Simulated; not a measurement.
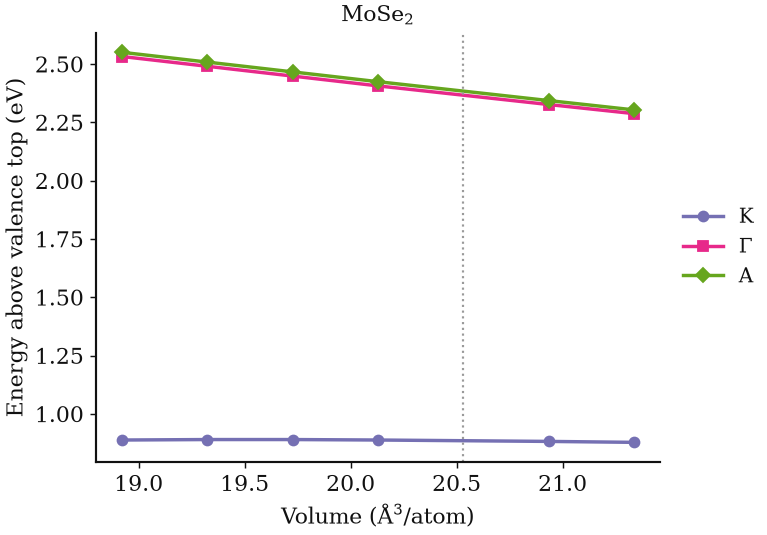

Lowest conduction level at each named k point, counted from the valence-band top at Γ. One run is left out (dotted line).

System: MoSe$_{2}$, space group P6_3/mmc, 6 atoms in the cell. The cell is scaled at fixed shape and fractional positions. At 20.13 Å³/atom, a = 3.288 Å, c = 12.900 Å (hexagonal axes). Computed with an electronic-structure code: PBE, built-in PAW, no spin polarisation, no spin-orbit coupling, 9×9×2 k mesh, 420 eV cutoff, Fermi-Dirac smearing of 0.05 eV.

| volume | K (eV) | Γ (eV) | A (eV) |
| --- | --- | --- | --- |
| 18.92 Å³/atom | 0.89 | 2.53 | 2.55 |
| 19.32 Å³/atom | 0.89 | 2.49 | 2.51 |
| 19.73 Å³/atom | 0.89 | 2.45 | 2.47 |
| 20.13 Å³/atom | 0.89 | 2.41 | 2.42 |
| 20.93 Å³/atom | 0.88 | 2.33 | 2.34 |
| 21.34 Å³/atom | 0.88 | 2.29 | 2.30 |

Question: Fill in the row for 20.53 Å³/atom.

Answer: Fits through the other points against the logarithm of the volume give 0.88 eV at K, 2.37 eV at Γ and 2.38 eV at A (straight lines). The run itself gives 0.89, 2.37 and 2.38 eV, within 0.01 eV of the estimates.

The cell's inner coordinates are idealised or old. Spin-orbit coupling is left out, which matters for Mo and Se. LDA, GGA and most meta-GGA functionals understate gaps. This functional lacks dispersion, which binds the layers, so the pressure across them comes out too large.

Wall time of the runs with 6 atoms in the input: PBE single point (6 runs), 4.2 to 6 s each on 2 threads of Arm Neoverse V1; PBE band structure, 38 s on one thread of Intel Xeon at 2.3 GHz. Launch command of the longest: `dft run input.yaml --threads 1 --pin off --max-ram 3584MiB --backend cpu --events-out ev --progress --plain --runs-dir out`. This isn't a like-for-like benchmark. The hosts were shared, and the program was a development build.
